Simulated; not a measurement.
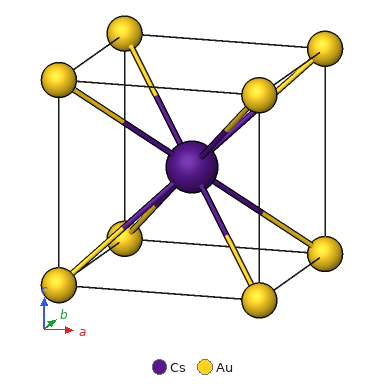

System: CsAu, space group Pm-3m (No. 221). The picture shows the conventional cell.

The cell holds 2 atoms.

Calculation: volume and cell lengths of one structure relaxed by several density functionals; plane waves with PAW datasets, Γ-centred k mesh. All runs: no spin polarisation.

- occupations: Gaussian
- smearing width: 0.02 eV

The space group named is that of the starting cell.

Describe the result: the volume by functional. The cases: LDA; PBE; PBE+D3(BJ).

LDA gives 33.13 Å³/atom, PBE+D3(BJ) 38.13 Å³/atom and PBE 41.81 Å³/atom.

```csv
functional,volume (Å³/atom),gap on the k mesh (eV)
LDA,33.13,0.683
PBE,41.81,1.083
PBE+D3(BJ),38.13,0.953
```

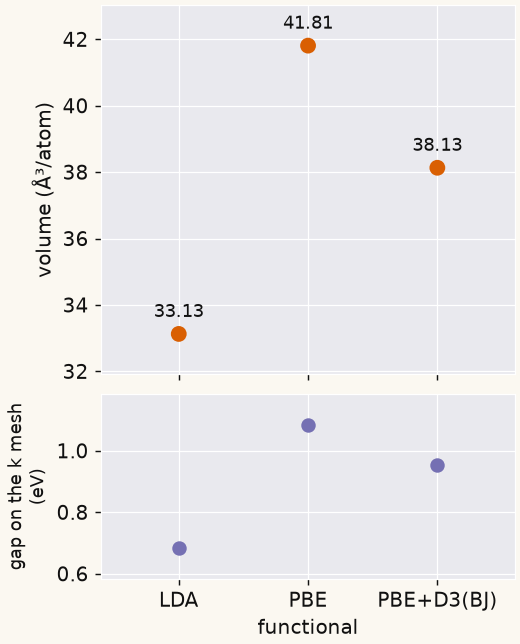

Note: a crossing between the sampled k points may be missed.

Cost: 3 of the runs behind this (inputs of 2 atoms) needed 8.9 to 25 s of wall time each, on one thread of Intel Xeon at 2.5 GHz (Skylake/Cascade Lake). The hosts were shared with other jobs. The program was a development build.
